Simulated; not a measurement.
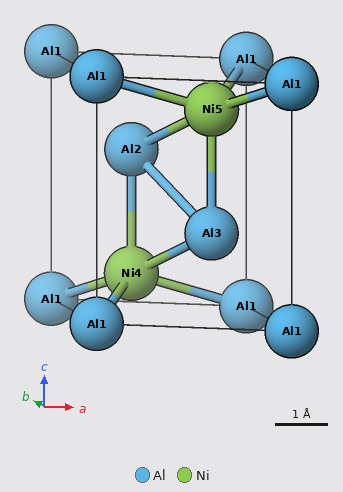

**Figure 1.** The input geometry of the first run (ball-and-stick view of the cell of the calculation, seen slightly off an axis; atoms are numbered from 1 in the order of the input).

**Al3Ni2: one change and its effect**

System: Al3Ni2 (P-3m1, 5 atoms in the cell).
Method of the first run: DFT PBE, scalar-relativistic, plane waves, PAW, no spin polarisation.

The structure derives from a Materials Project entry. Text and figures count atoms from 1; the logs count them from 0 in places.

## Input file, the first run
```yaml
crystal:
  lattice:
    - [3.9941957288, 0.0, 0.0]
    - [-1.9970978644, 3.4590749688, 0.0]
    - [0.0, 0.0, 4.880862]
  atoms:
    - { symbol: Al, position: [0.0, 0.0, 0.0] }
    - { symbol: Al, position: [0.33333333, 0.66666667, 0.648083] }
    - { symbol: Al, position: [0.66666667, 0.33333333, 0.351917] }
    - { symbol: Ni, position: [0.33333333, 0.66666667, 0.146572] }
    - { symbol: Ni, position: [0.66666667, 0.33333333, 0.853428] }
basis:
  ecutwfc: 500
  fft_grid_basis: typed
kpoints:
  mp_grid: { grid: [12, 12, 8] }
hamiltonian:
  xc: pbe
  pseudopotentials: { kind: paw }
scf:
  occupations: { method: gaussian, width: 0.05 }
output:
  forces: true
  stress: true
  eigenvalues: true
  bader: true
  write_density: true
  volumetric_format: npy
  elf: true
```

Command:
```bash
dft run input.yaml --threads 2 --pin off --max-ram 4096MiB --backend cpu --events-out ev --progress --plain --runs-dir out
```

Hardware: 2 threads of Intel Xeon (Sapphire Rapids), 64 GiB of memory available, shared host.

## Output, shortened to warnings, some set-up lines, iterations and results (the first run)
```
Basis set: ecut = 500 eV, 1751 PW (Γ), exchange–correlation on 60×60×72 points (8 copies of the dense FFT grid, shifted against one another)
Symmetry: 12 space group operations
k-points: 131 of 1152
Initial density: superposition of atomic densities (neutral atoms: chi_scale 0, normalization atom), corrected by the library's trained network
[...]
SCF iter   1: F=—  HF=-13294.993394 eV  |F-HF|=—  |Δ(HF+E_count)|=         —  Δρ=1.90e-3  dr2=2.64e-3  ethr=1.77e-3  ⟨swp⟩=6.6  Hψ=17076  notcnv=0
SCF iter   2: F=—  HF=-13294.992462 eV  |F-HF|=—  |Δ(HF+E_count)|=   9.32e-4  Δρ=1.10e-3  dr2=1.06e-3  ethr=5.88e-6  ⟨swp⟩=2.1  Hψ=7255  notcnv=0  defer=3
SCF iter   3: F=—  HF=-13294.992361 eV  |F-HF|=—  |Δ(HF+E_count)|=   1.01e-4  Δρ=8.76e-4  dr2=3.91e-4  ethr=2.37e-6  ⟨swp⟩=2.0  Hψ=5212  notcnv=0  defer=3
SCF iter   4: F=—  HF=-13294.992311 eV  |F-HF|=—  |Δ(HF+E_count)|=   4.99e-5  Δρ=2.89e-4  dr2=4.96e-5  ethr=8.69e-7  ⟨swp⟩=1.2  Hψ=3677  notcnv=0  defer=3
SCF iter   5: F=—  HF=-13294.992297 eV  |F-HF|=—  |Δ(HF+E_count)|=   1.42e-5  Δρ=3.58e-5  dr2=8.80e-7  ethr=1.10e-7  ⟨swp⟩=2.5  Hψ=5226  notcnv=0  defer=3
SCF iter   6: F=-13294.992297 eV  HF=-13294.992297 eV  |F-HF|=3.44e-8  |Δ(HF+E_count)|=   4.34e-8  Δρ=7.80e-6  dr2=8.39e-8  ethr=2.22e-10  ⟨swp⟩=7.5  Hψ=19828  notcnv=0
SCF 1 converged in 6 iterations: F = -13294.992297 eV  dr2 = 8.39e-8
SCF converged after 6 iterations
Free energy (F): -13294.992297 eV
Harris-Foulkes:  -13294.992297 eV  (|F-HF|=3.44e-8)
Internal energy: -13294.990323 eV  (E = F + TS)
E sigma→0 (E₀):  -13294.991310 eV
Entropy (-TS):   -0.001973 eV (-0.395 meV/atom)
Fermi energy:    11.414393 eV
--- Per-component energies (eV) ---
  E_band       = -758.978742
  E_kinetic    = 644.637289
  E_local      = -10235.581214  (includes V_loc(G=0)·N_el)
  E_nonlocal   = 1300.083370
  E_hartree    = 4454.245831
  E_xc         = -293.196109
  E_vxc        = -311.411317  (∫ρ·V_xc dr)
  E_paw        = -4663.433619  (= ΣΔE_a)
  E_vpaw       = -1065.192707  (= ΣTr[D̂ρ^β])
  E_aug_tail   = 0.000464  (compensation charges beyond the density's cutoff)
  E_ewald      = -4501.746336
  E_smearing   = -0.001973  (= −TS)
  E_closure    = 0.000000  (closes the sum)
  Σ components = -13294.992297   (vs F -13294.992297, Δ=0.00e0)
--- Forces (eV/Å), atoms counted from 1 ---
  atom   1  Al     0.00000000     0.00000000     0.00000000
  atom   2  Al     0.00000000     0.00000000    -0.06380270
  atom   3  Al     0.00000000    -0.00000000     0.06380270
  atom   4  Ni     0.00000000    -0.00000000     0.05053140
  atom   5  Ni    -0.00000000     0.00000000    -0.05053140
  max |Σ_I F_I| component: 9.25e-18 eV/Å
--- Stress (GPa, compression-positive) ---
        4.650038      -0.000000       0.000000
       -0.000000       4.650038      -0.000000
        0.000000      -0.000000       3.107482
  P = ⅓ Tr σ = 4.1359 GPa (41.359 kbar)
--- Bader charges: 5 sites ---
  site symbol  charge [e]  shift [e]
     0     Al      1.7159     0.0005
     1     Al      1.5858     0.0007
     2     Al      1.5858     0.0007
     3     Ni     -2.4438     0.0010
     4     Ni     -2.4438     0.0010
  estimated error of the sums over rays = 6.1e-4 e
```

The second run used a changed input.

## The two runs side by side

| quantity | the first run | the second run |
| --- | --- | --- |
| outcome | converged | converged |
| free energy per atom (eV) | −2658.9985 | −2659.4516 |
| gap on the mesh (eV) | 0.00 | 0.00 |
| pressure (GPa) | 4.14 | 6.85 |
| largest force (eV/Å) | 0.064 | 0.097 |
| SCF iterations | 6 | 9 |
| irreducible k-points | 131 | 131 |
| plane waves at Γ | 1751 | 1751 |
| wall time (shared host) | 62 s | 63 s |

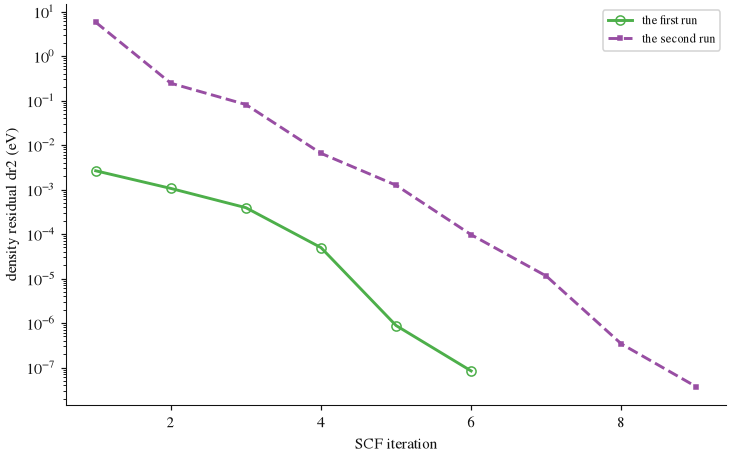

**Figure 2.** Convergence of the two runs: density residual dr2 against the SCF iteration. The first run takes 6 iterations in all, and the second run takes 9.

Which change of the input explains these differences?

The change (lines with − go, lines with + come):
```diff
+total_charge: 0.2
-  elf: true
```

The total energies belong to different systems, so their difference says nothing on which is more stable or more accurate. The pressure goes from 4.14 to 6.85 GPa. The largest force goes from 0.064 to 0.097 eV/Å. A charged cell is computed with a uniform neutralising background, so its energy and pressure depend on the cell and aren't those of a real crystal. The SCF takes 9 iterations against 6.

## Output, shortened to warnings, some set-up lines, iterations and results (the second run)
```
Basis set: ecut = 500 eV, 1751 PW (Γ), exchange–correlation on 60×60×72 points (8 copies of the dense FFT grid, shifted against one another)
Symmetry: 12 space group operations
k-points: 131 of 1152
Initial density: superposition of atomic densities (neutral atoms scaled as one to the charged cell's electrons: chi_scale 0, normalization atom), corrected by the library's trained network
[...]
SCF iter   1: F=—  HF=-13297.927025 eV  |F-HF|=—  |Δ(HF+E_count)|=         —  Δρ=1.05e-1  dr2=5.75e0  ethr=1.77e-3  ⟨swp⟩=6.7  Hψ=17068  notcnv=0
SCF iter   2: F=—  HF=-13297.315911 eV  |F-HF|=—  |Δ(HF+E_count)|=   6.11e-1  Δρ=1.31e-2  dr2=2.45e-1  ethr=1.77e-3  ⟨swp⟩=2.8  Hψ=7101  notcnv=0  defer=165
SCF iter   3: F=—  HF=-13297.264431 eV  |F-HF|=—  |Δ(HF+E_count)|=   5.15e-2  Δρ=7.07e-3  dr2=8.13e-2  ethr=5.47e-4  ⟨swp⟩=2.8  Hψ=5446  notcnv=0  defer=164
SCF iter   4: F=—  HF=-13297.258576 eV  |F-HF|=—  |Δ(HF+E_count)|=   5.86e-3  Δρ=2.93e-3  dr2=6.52e-3  ethr=1.81e-4  ⟨swp⟩=2.3  Hψ=5325  notcnv=0  defer=164
SCF iter   5: F=—  HF=-13297.258279 eV  |F-HF|=—  |Δ(HF+E_count)|=   2.98e-4  Δρ=1.08e-3  dr2=1.25e-3  ethr=1.46e-5  ⟨swp⟩=2.3  Hψ=6134  notcnv=0  defer=164
SCF iter   6: F=—  HF=-13297.258138 eV  |F-HF|=—  |Δ(HF+E_count)|=   1.40e-4  Δρ=3.88e-4  dr2=9.66e-5  ethr=2.79e-6  ⟨swp⟩=2.2  Hψ=5334  notcnv=0  defer=164
SCF iter   7: F=—  HF=-13297.258127 eV  |F-HF|=—  |Δ(HF+E_count)|=   1.16e-5  Δρ=1.26e-4  dr2=1.14e-5  ethr=2.16e-7  ⟨swp⟩=1.3  Hψ=3762  notcnv=0  defer=164
SCF iter   8: F=—  HF=-13297.258127 eV  |F-HF|=—  |Δ(HF+E_count)|=   1.57e-7  Δρ=2.08e-5  dr2=3.40e-7  ethr=2.54e-8  ⟨swp⟩=2.4  Hψ=5860  notcnv=0  defer=164
SCF iter   9: F=-13297.258127 eV  HF=-13297.258127 eV  |F-HF|=1.78e-8  |Δ(HF+E_count)|=   1.96e-8  Δρ=7.38e-6  dr2=3.69e-8  ethr=2.23e-10  ⟨swp⟩=9.9  Hψ=18713  notcnv=0
SCF 1 converged in 9 iterations: F = -13297.258127 eV  dr2 = 3.69e-8
SCF converged after 9 iterations
Free energy (F): -13297.258127 eV
Harris-Foulkes:  -13297.258127 eV  (|F-HF|=1.78e-8)
Internal energy: -13297.256959 eV  (E = F + TS)
E sigma→0 (E₀):  -13297.257543 eV
Entropy (-TS):   -0.001168 eV (-0.234 meV/atom)
Fermi energy:    11.231147 eV
--- Per-component energies (eV) ---
  E_band       = -762.341677
  E_kinetic    = 641.715778
  E_local      = -10234.126977  (includes V_loc(G=0)·N_el)
  E_nonlocal   = 1298.574560
  E_hartree    = 4452.069916
  E_xc         = -291.216999
  E_vxc        = -308.830033  (∫ρ·V_xc dr)
  E_paw        = -4662.527365  (= ΣΔE_a)
  E_vpaw       = -1063.797166  (= ΣTr[D̂ρ^β])
  E_aug_tail   = 0.000464  (compensation charges beyond the density's cutoff)
  E_ewald      = -4501.746336
  E_smearing   = -0.001168  (= −TS)
  E_closure    = -0.000000  (closes the sum)
  E_deformation_potential = 3.994630  (in the stress; not in F)
  Σ components = -13297.258127   (vs F -13297.258127, Δ=0.00e0)
--- Forces (eV/Å), atoms counted from 1 ---
  atom   1  Al    -0.00000000     0.00000000     0.00000000
  atom   2  Al    -0.00000000     0.00000000    -0.09665432
  atom   3  Al     0.00000000    -0.00000000     0.09665432
  atom   4  Ni     0.00000000    -0.00000000     0.01950404
  atom   5  Ni    -0.00000000     0.00000000    -0.01950404
  max |Σ_I F_I| component: 1.85e-17 eV/Å
--- Stress (GPa, compression-positive) ---
        7.032873      -0.000000       0.000000
       -0.000000       7.032873      -0.000000
        0.000000      -0.000000       6.470995
  P = ⅓ Tr σ = 6.8456 GPa (68.456 kbar)
--- Bader charges: 5 sites ---
  site symbol  charge [e]  shift [e]
     0     Al      1.7304     0.0005
     1     Al      1.6077     0.0006
     2     Al      1.6077     0.0006
     3     Ni     -2.3729     0.0009
     4     Ni     -2.3729     0.0009
  estimated error of the sums over rays = 6.7e-4 e
```

For both runs: The run has no spin polarisation, so a magnetic state may lie lower.
